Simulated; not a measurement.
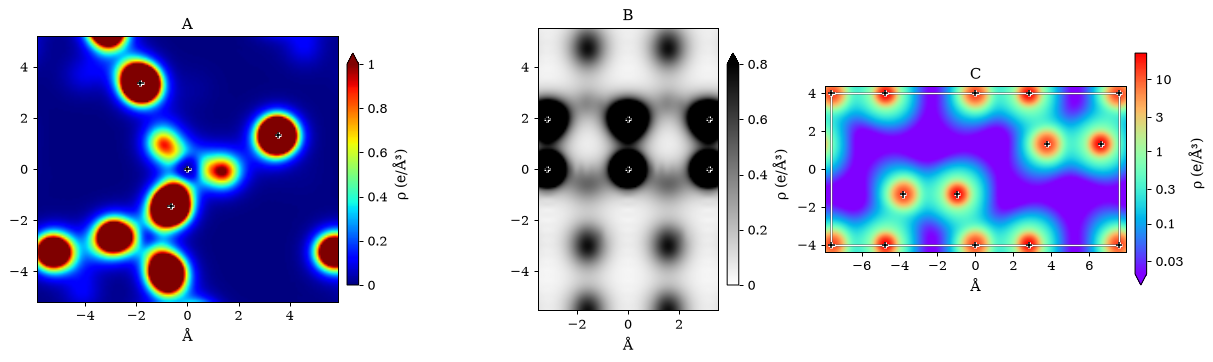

The valence charge density (pseudo) of 3 systems, each on a plane through atoms (crosses mark nuclei in the plane).

All numbers below come from DFT, r2SCAN, plane waves, PAW.

System 1: GaN, the (100) plane of the conventional cell. Space group P6₃mc; started from the 4H polytype prototype, which need not be the ambient phase.

System 2: SiO$_{2}$, the (111) plane of the conventional cell. Space group Ima2; started from the measured structure prototype, which need not be the ambient phase.

```
CELL_PARAMETERS angstrom
9.83712 0.00000 0.00000
0.00000 -8.54544 0.00000
0.00000 0.00000 -5.10382
ATOMIC_POSITIONS crystal
Si 0.09201 0.65018 0.49962
Si 0.59201 0.15018 0.99962
Si 0.40799 0.84982 0.99962
Si 0.90799 0.34982 0.49962
Si 0.40799 0.65018 0.49962
Si 0.90799 0.15018 0.99962
Si 0.09201 0.84982 0.99962
Si 0.59201 0.34982 0.49962
O 0.05877 0.78671 0.29038
O 0.55877 0.28671 0.79038
O 0.44123 0.71329 0.79038
O 0.94123 0.21329 0.29038
O 0.44123 0.78671 0.29038
O 0.94123 0.28671 0.79038
O 0.05877 0.71329 0.79038
O 0.55877 0.21329 0.29038
O 0.25000 0.60060 0.47648
O 0.75000 0.10060 0.97648
O 0.25000 0.89940 0.97648
O 0.75000 0.39940 0.47648
O 0.00000 0.50000 0.43810
O 0.50000 0.00000 0.93810
O 0.00000 0.00000 0.93810
O 0.50000 0.50000 0.43810
```

System 3: InSb, the (110) plane of the conventional cell. Space group P6₃mc; started from the 4H polytype prototype, which need not be the ambient phase.

```
In Sb
1.0
     4.63076    0.00000    0.00000
    -2.31538    4.01035    0.00000
     0.00000    0.00000   15.17876
In Sb
4 4
Cartesian
  0.0000 0.0000 0.0052
  0.0000 2.6736 3.7936
  0.0000 0.0000 7.5945
  2.3154 1.3368 11.3830
  0.0000 0.0000 2.8396
  0.0000 2.6736 6.6431
  0.0000 0.0000 10.4290
  2.3154 1.3368 14.2325
```

Match each panel to its system.

Panel A is system 2, SiO$_{2}$: the plane holds Si and O. Si–O (1.60 Å): ρ at the midpoint is about 1.3 e/Å³. Panel B is system 1, GaN: the plane holds Ga and N. Ga–N (1.95 Å): the density is about 0.76 e/Å³ at the midpoint. Panel C is system 3, InSb: the plane holds In and Sb. In–Sb (2.83 Å): the density is about 0.35 e/Å³ at the midpoint.

Wall times: r2SCAN single point (8 atoms), 21 s on 2 threads; r2SCAN relaxation (2 runs, 8 to 12 atoms), 50 to 58 s each on 2 threads, plus one NVIDIA H100 GPU for one of the runs. They ran on 2 threads of AMD EPYC 7R13 (Zen 3), plus one NVIDIA H100 GPU for one of the runs. Each time covers all that its run computed. The hosts were shared, and the program was a development build.
